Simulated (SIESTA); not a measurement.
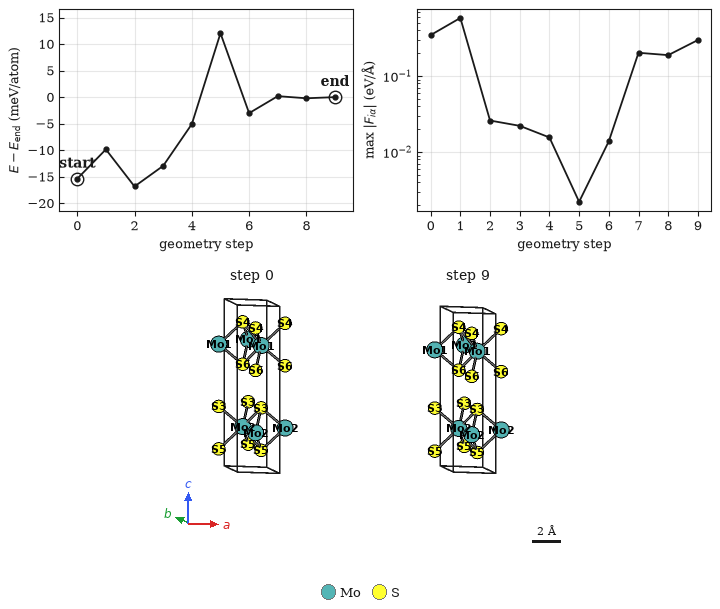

First and last geometry of a relaxation of crystalline MoS2 (set up in P6_3/mmc), with the history of the run. Style: ball-and-stick. Shown: the cell of the calculation, slightly off an axis.

The run lets cell and atoms move.

Theory: SIESTA, Kohn-Sham DFT of a periodic cell, PBE, PseudoDojo 0.4 standard, converted to PSML.

The input:
```
SystemName                      MoS2
SystemLabel                     MoS2
NumberOfSpecies                 2
NumberOfAtoms                   6
%block ChemicalSpeciesLabel
  1  42 Mo
  2  16 S
%endblock ChemicalSpeciesLabel

LatticeConstant                 1.0 Ang
%block LatticeVectors
     3.1690000000     0.0000000000     0.0000000000
    -1.5845000000     2.7444345046     0.0000000000
     0.0000000000     0.0000000000    12.3240000000
%endblock LatticeVectors
AtomicCoordinatesFormat         Fractional
%block AtomicCoordinatesAndAtomicSpecies
     0.6666666667     0.3333333333     0.7500000000  1  Mo
     0.3333333333     0.6666666667     0.2500000000  1  Mo
     0.6666666667     0.3333333333     0.3770000000  2  S
     0.3333333333     0.6666666667     0.8770000000  2  S
     0.6666666667     0.3333333333     0.1230000000  2  S
     0.3333333333     0.6666666667     0.6230000000  2  S
%endblock AtomicCoordinatesAndAtomicSpecies

%block kgrid.MonkhorstPack
    6   0   0  0.0
    0   6   0  0.0
    0   0   2  0.0
%endblock kgrid.MonkhorstPack
XC.Functional                   GGA
XC.Authors                      PBE
PAO.BasisSize                   DZP
PAO.EnergyShift                 0.003 Ry
Mesh.Cutoff                     800 Ry
OccupationFunction              FD
ElectronicTemperature           0.05 eV
MaxSCFIterations                120
SCF.MustConverge                false
SCF.Mixer.Method                Pulay
SCF.Mixer.Weight                0.25
SCF.Mixer.History               8
SCF.DM.Tolerance                5.0e-05
SCF.H.Tolerance                 1.0e-03 eV
WriteForces                     true
Charge.Mulliken                 end
MD.TypeOfRun                    CG
MD.Steps                        40
MD.MaxForceTol                  0.01 eV/Ang
MD.MaxDispl                     0.1 Ang
WriteCoorStep                   true
AtomCoorFormatOut               Fractional
MD.VariableCell                 true
MD.MaxStressTol                 0.1 GPa
Target.Pressure                 5 GPa
%block PAO.Basis
  Mo 5
  n=4 0 2
    3.234 0.000
  n=5 0 2
    8.986 0.000
  n=4 1 2
    3.729 0.000
  n=5 1 1
    8.986
  n=4 2 2
    6.762 0.000
%endblock PAO.Basis
```

Command:
```bash
siesta < MoS2.fdf > MoS2.out 2>&1
```

Did the run converge, and what did it change?

Answer. The run was cut off at its time limit before it had confirmed the relaxation, so the last structure need not be the relaxed one. The energy rises by 15.4 meV per atom in 9 geometry steps. With the target pressure of 5 GPa, the enthalpy E + pV changes by −6.7 meV per atom. The largest force component goes from 0.35 to 0.3 eV/Å. The pressure goes from 4.72 to 2.77 GPa. The largest moves relative to the cell, 0.091 Å, are those of S3, S4, S5 and S6. S5 goes along −c. Mo stays in place. The volume changes by −4.0 %, with a = b 3.169 → 3.178 Å (+0.3 %), c 12.324 → 11.768 Å (−4.5 %). Some distances before and after: Mo1–S4 2.408 → 2.425 Å. The space group stays P6_3/mmc (No. 194).
